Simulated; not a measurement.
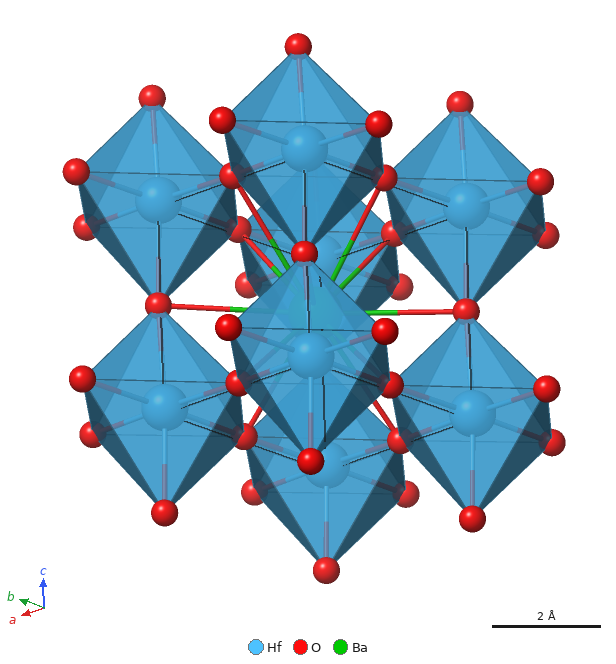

View from a general direction, drawn as a polyhedral model. The frame is the unit cell; atoms at its boundary are shown with their periodic copies. Some neighbours outside the box are added. Cell: a = 3.989 Å, b = 3.961 Å, c = 4.115 Å, α = 86.43°, β = 87.64°, γ = 87.84°.

The solid is BaHfO3. All rotations and mirrors are lost; the group is P1. It is a distorted form of a primitive cubic structure, space group Pm-3m (No. 221) within 0.60 Å: cubic perovskite. Cell content 1 Ba, 1 Hf, 3 O; Z = 1. The polyhedra are HfO6 octahedra; they share corners. About every Hf there are six O in a distorted octahedral arrangement at about 1.9 to 2.1 Å. The coordination shell of O holds four Ba and two Hf in a distorted octahedral arrangement (about 2.7 to 3.0 Å to Ba, 1.9 to 2.1 Å to Hf). Around each Ba lie twelve O at about 2.7 to 3.0 Å. The bonds build a three-dimensional framework.

The cell started as a structure listed in the Materials Project. The cell was then strained or its atoms displaced on purpose. A calculation with the program used it as input.

At this level of theory the cell isn't at rest (compressed, at 31 GPa and force components up to 1.3 eV/Å), so its distances can differ from those at equilibrium, the more so the softer the solid.

Run time: the PBE single point behind this (5 atoms in its input) took 12 s on one thread (processor not recorded). The program was a development build.
